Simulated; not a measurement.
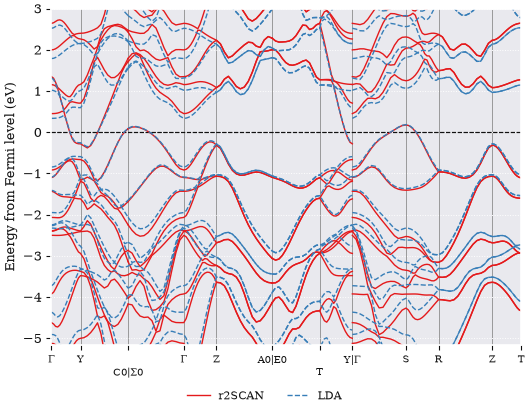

Band structures of MoP₂, space group Cmc2_1 (No. 36), 6 atoms in the cell, by two methods on the same cell. Each is counted from its own Fermi level.

How do the methods compare?

Answer. Both give a metal. The 5 bands that come within 1 eV of the Fermi level differ by 0.10 eV on average and by 0.26 eV at most (between Y and C0).

Settings. r2SCAN: DFT r2SCAN, scalar-relativistic, plane waves, PAW, no spin polarisation, 12×12×8 k mesh, 500 eV cutoff, Gaussian smearing of 0.1 eV. LDA: DFT LDA, scalar-relativistic, plane waves, PAW, no spin polarisation, 12×12×8 k mesh, 420 eV cutoff, Gaussian smearing of 0.1 eV.

Cost: of two timed runs behind this (inputs of 6 atoms), the shorter needed 2.4 min of wall time and the longer 4.1 min, on 2 threads of Arm Neoverse V2. The hosts were shared, and the program was a development build.
